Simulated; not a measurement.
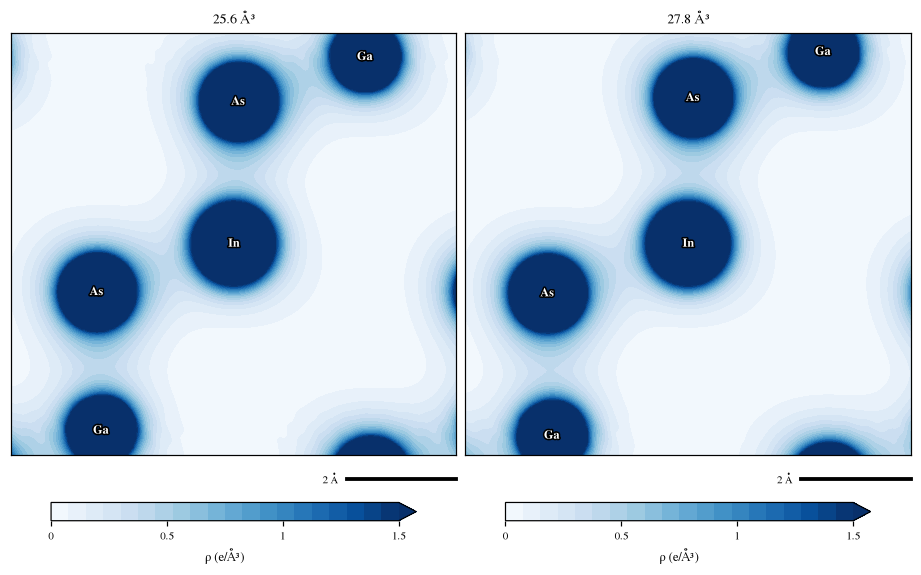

InGaAs₂. The valence pseudo-density of cells scaled evenly to different volumes (given per atom above each panel), on the (101̄) plane of each (indices in the axes of the cell below), at one length scale and on one colour scale.

A structure from a database of computed crystals, not necessarily the ambient phase.

All numbers below come from an electronic-structure code, Kohn-Sham DFT of a periodic cell, LDA, built-in PAW.

In a PAW calculation such maps are meaningful between the atoms, not at the nuclei.

The largest cell:

```
In As Ga
1.0
     4.28448    0.00000    0.00000
    -2.14224    1.23682    6.99132
     2.14224   -3.71047    0.00000
In As Ga
1 2 1
Cartesian
  2.1423 -1.2368 6.1144
  2.1422 -1.2368 3.4034
  0.0000 0.0000 0.0996
  0.0000 0.0000 2.6173
```

| volume (Å³/atom) | Ga–As contact in the plane (Å) | ρ at its midpoint (e/Å³) | pressure (GPa) | 
| --- | --- | --- | --- |
| 25.65 | 2.451 | 0.484 | −2.3 | 
| 27.25 | 2.501 | ? | ? | 
| 27.79 | 2.518 | 0.437 | −5.9 | 

What values belong in the row with question marks?

Answer. Over the known rows ln ρ falls by 1.52 per Å of Ga–As distance (the line through the two), which gives 0.448 e/Å³ at 2.501 Å; the calculation gives 0.447 e/Å³. For the pressure, a straight line in volume between the neighbouring rows gives −5.0 GPa; the calculation gives −5.1.

Run times: 3 timed runs behind this (LDA single point; inputs of 4 atoms) took 10 to 12 s of wall time each, on 2 threads of Intel Xeon Platinum 8259CL (Skylake/Cascade Lake). Launch command: `dft run input.yaml --threads 2 --pin off --max-ram 5632MiB --backend cpu --events-out ev --progress --plain --runs-dir out`. The hosts were shared with other jobs. The program was a development build.
